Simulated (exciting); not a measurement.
# Sc: 7 runs along one coordinate

System: Sc (P6₃/mmc, 2 atoms in the cell).
Method: Kohn-Sham DFT of a periodic cell, PBEsol, all-electron LAPW+lo, shipped species files, no spin polarisation (exciting sodium).

The 7 runs differ only in the geometry, by an even scaling of the cell at fixed fractional positions. The structure derives from an entry of the Crystallography Open Database.

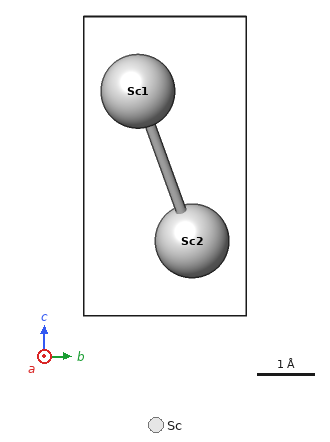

Figure 1. The structure of run 4 (ball-and-stick view of the cell of the calculation, along the a axis; atoms are numbered from 1 in the order of the input). An atom can appear more than once, as a periodic image.

**Input of run 4**
```
<input>
  <title>Sc</title>
  <structure speciespath="./" tshift="false">
    <crystal scale="1">
      <basevect>6.253103746387 0.000000000000 0.000000000000</basevect>
      <basevect>-3.126551873193 5.415346696828 0.000000000000</basevect>
      <basevect>0.000000000000 0.000000000000 9.965092772989</basevect>
    </crystal>
    <species speciesfile="Sc.xml" rmt="2">
      <atom coord="0.666666666700 0.333333333300 0.750000000000"/>
      <atom coord="0.333333333300 0.666666666700 0.250000000000"/>
    </species>
  </structure>
  <groundstate do="fromscratch" ngridk="9 9 5" rgkmax="9" gmaxvr="14" lmaxapw="10" lmaxmat="10" lmaxvr="8" xctype="GGA_PBE_SOL" stype="Fermi Dirac" swidth="0.00183747" nempty="18" ValenceRelativity="iora*" epsengy="1e-05" epspot="1e-05" maxscl="60" tforce="true" outputlevel="normal"/>
  <properties>
    <chargedensityplot>
      <plot3d>
        <box grid="17 17 27">
          <origin coord="0 0 0"/>
          <point coord="1 0 0"/>
          <point coord="0 1 0"/>
          <point coord="0 0 1"/>
        </box>
      </plot3d>
    </chargedensityplot>
    <elfplot>
      <plot3d>
        <box grid="17 17 27">
          <origin coord="0 0 0"/>
          <point coord="1 0 0"/>
          <point coord="0 1 0"/>
          <point coord="0 0 1"/>
        </box>
      </plot3d>
    </elfplot>
    <exccplot>
      <plot3d>
        <box grid="17 17 27">
          <origin coord="0 0 0"/>
          <point coord="1 0 0"/>
          <point coord="0 1 0"/>
          <point coord="0 0 1"/>
        </box>
      </plot3d>
    </exccplot>
  </properties>
</input>
```

Command:
```bash
OMP_NUM_THREADS=1 exciting_smp
```

Run 6 has the same physical settings and fractional positions; its lattice vectors (Å) are:
```
   3.352544    0.000000    0.000000
  -1.676272    2.903389    0.000000
   0.000000    0.000000    5.342693
```

**Results, with one run withheld**

```csv
run,volume per atom (Å³),"free energy per atom, from the lowest run given (meV)"
1,23.502,0.00
2,24.002,0.38
3,24.502,4.24
4,25.002,11.40
5,25.502,21.55
6,26.002,?
7,26.502,49.82
```

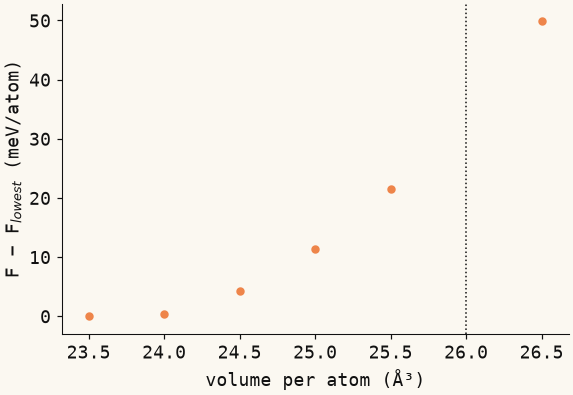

Figure 2. Free energy per atom of the runs given; the dotted line marks run 6.

Estimate the energy of run 6 from the others.

A cubic polynomial in V^(−2/3) (the Birch–Murnaghan form), fitted to the 6 runs given, misses them by at most 0.02 meV per atom. With x = V^(−2/3) − 0.11758 Å⁻², it reads F = 8.1836 − 4729.7 x + 6.6877e+05 x² − 2.5756e+06 x³ (meV per atom). At run 6 it gives 34.42 meV per atom, and the run itself gives 34.44. The fit has its minimum at 23.702 Å³ per atom, where V d²F/dV² gives 56.6 GPa. Cell shape and fractional positions are held, so this is the stiffness under even scaling; the relaxed bulk modulus wasn't computed.

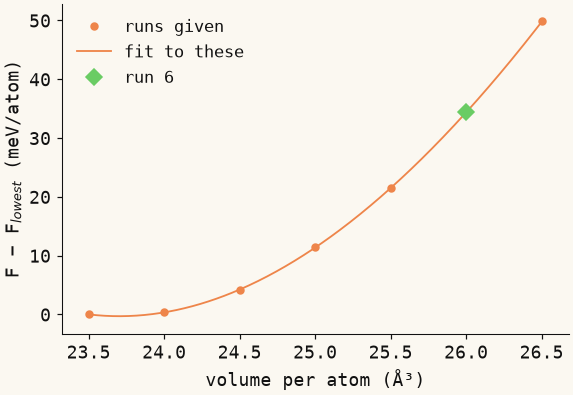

Figure 3. The fit and the withheld run.

**Some lines of the output (run 6)**
```
[...]
 Absolute change in total energy   (target) :  0.253604E-02  ( 0.100000E-04)
 Total energy                               :     -1526.65940293
 Fermi energy                               :         0.22597794
 DOS at Fermi energy (states/Ha/cell)       :       126.36334631
 Absolute change in total energy   (target) :  0.267626E-03  ( 0.100000E-04)
 Total energy                               :     -1526.65940062
 Fermi energy                               :         0.22597793
 DOS at Fermi energy (states/Ha/cell)       :       126.36280148
 Absolute change in total energy   (target) :  0.230308E-05  ( 0.100000E-04)
 Total energy                               :     -1526.65941041
 DOS at Fermi energy (states/Ha/cell)       :       126.36281699
 Absolute change in total energy   (target) :  0.979009E-05  ( 0.100000E-04)
 Total energy                               :     -1526.65941025
 DOS at Fermi energy (states/Ha/cell)       :       126.36282310
```

Wall time of the runs with 2 atoms in the input: PBEsol equation of state (6 runs), 2.6 to 3.6 min each; PBEsol single point, 3.5 min. They ran on one thread of Intel Xeon Platinum 8488C (Sapphire Rapids). Each time covers all that its run computed. The hosts were shared with other jobs.
